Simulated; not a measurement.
System: Cu (space group Cmcm).

Computed with an electronic-structure code: plane-wave DFT, no spin polarisation; energies at scaled volumes of the given cell, shape and fractions fixed, counted from the fit's minimum, third-order Birch-Murnaghan fit. All runs: no spin polarisation.

```json
{"setting": "occupations", "value": "Fermi–Dirac"}
{"setting": "smearing width", "value": "0.05 eV"}
{"setting": "potentials", "value": "built-in PAW"}
{"setting": "wave cutoff", "value": "420 eV"}
{"setting": "density cutoff", "value": "1680 eV"}
```

Settings that differ: HSE06: k mesh 6×6×6; PBEsol: k mesh 11×11×11.

What does the calculation give for the energy against volume, with one curve for each functional? The cases: HSE06; PBEsol.

The fitted equilibrium volumes, smallest first, are PBEsol 11.871, HSE06 12.583 Å³/atom. The fitted bulk moduli, smallest first, are HSE06 116.5, PBEsol 152.9 GPa.

HSE06:
```csv
volume (Å³/atom),energy (meV/atom)
11.27,61.63
11.51,39.44
11.75,22.72
11.99,10.99
12.23,3.74
12.47,0.35
12.71,0.48
```

PBEsol:
```csv
volume (Å³/atom),energy (meV/atom)
11.27,15.87
11.51,5.44
11.75,0.56
11.99,0.59
12.23,4.98
12.47,13.22
12.71,24.86
```

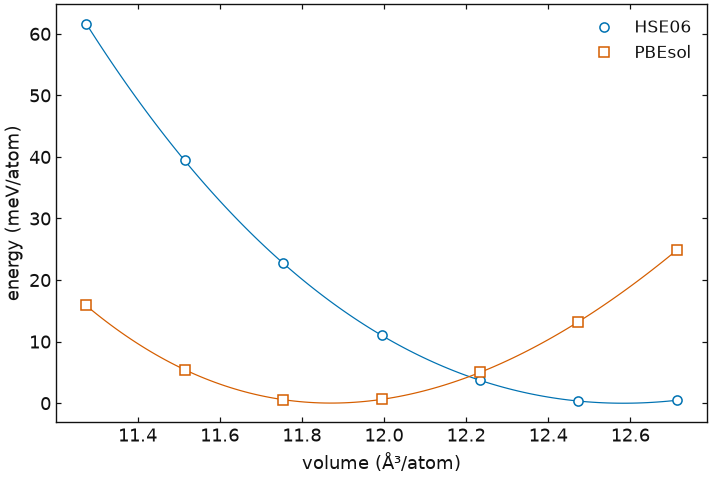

Keep in mind: coarse k mesh (HSE06); the atomic fractions, and in a volume scan the shape, are frozen while scaling, which makes layered, chain and framework solids too stiff.

Cost: 16 timed runs behind this (inputs of 2 atoms) took 3.8 s to 2.6 min of wall time each (median 20 s), on 1 to 2 threads of AMD EPYC 7R13 (Zen 3) or Intel Xeon at 2.3 GHz, plus one NVIDIA H100 GPU for 7 of the runs. Among them: PBEsol single point (7 runs), 3.8 to 6.8 s each on one thread; HSE06 equation of state, 2.6 min on 2 threads. Each time covers all that its run computed. The hosts were shared, so the times are rough. The program was a development build.
